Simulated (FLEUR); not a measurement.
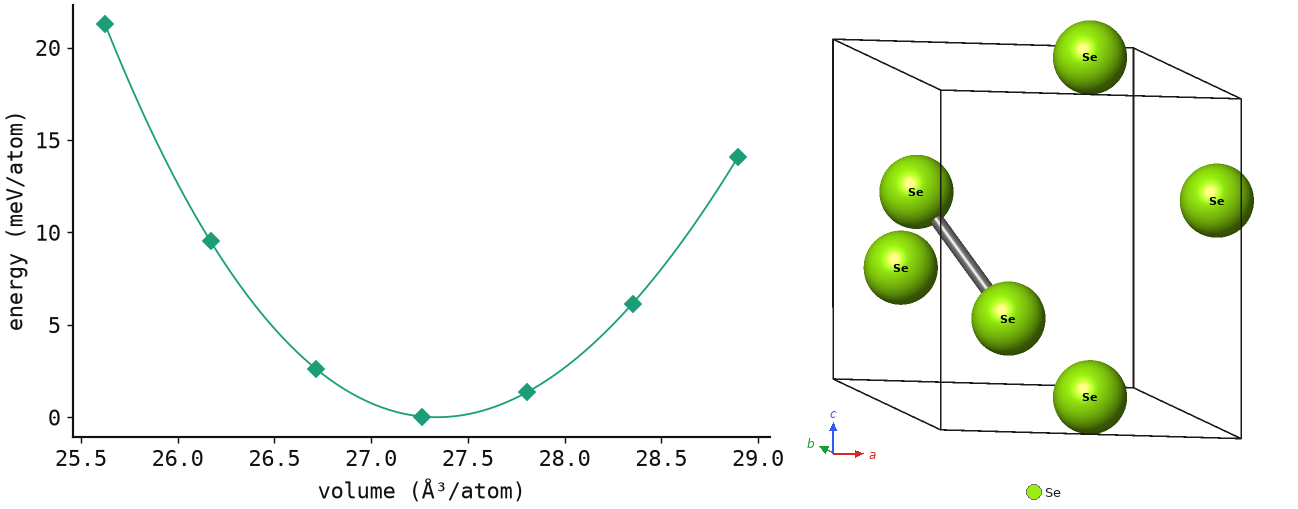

Plotted: energy against volume for Se, space group P3_121 (No. 152). The conventional cell is drawn beside the plot.

Cell as given: a = 4.366 Å, b = 4.366 Å, c = 4.954 Å, α = 90.00°, β = 90.00°, γ = 120.00°; 3 atoms.

How it was computed, with FLEUR MaX-R8.1 (later development tree): all-electron LAPW DFT, no spin polarisation; energies at scaled volumes of the given cell, shape and fractions fixed, counted from the fit's minimum, third-order Birch-Murnaghan fit. Level: PBEsol.

k mesh 7×7×6; occupations Fermi–Dirac; smearing width 0.05 eV; potentials all electron; program settings basis FLAPW, kmax 4.88 1/bohr.

> What equilibrium volume and bulk modulus follow from the curve?

A third-order Birch–Murnaghan fit gives V0 = 27.34 Å³/atom, B0 = 56.3 GPa and B′ = 4.4.

Limits of the calculation: the atomic fractions, and in a volume scan the shape, are frozen while scaling, which makes layered, chain and framework solids too stiff.
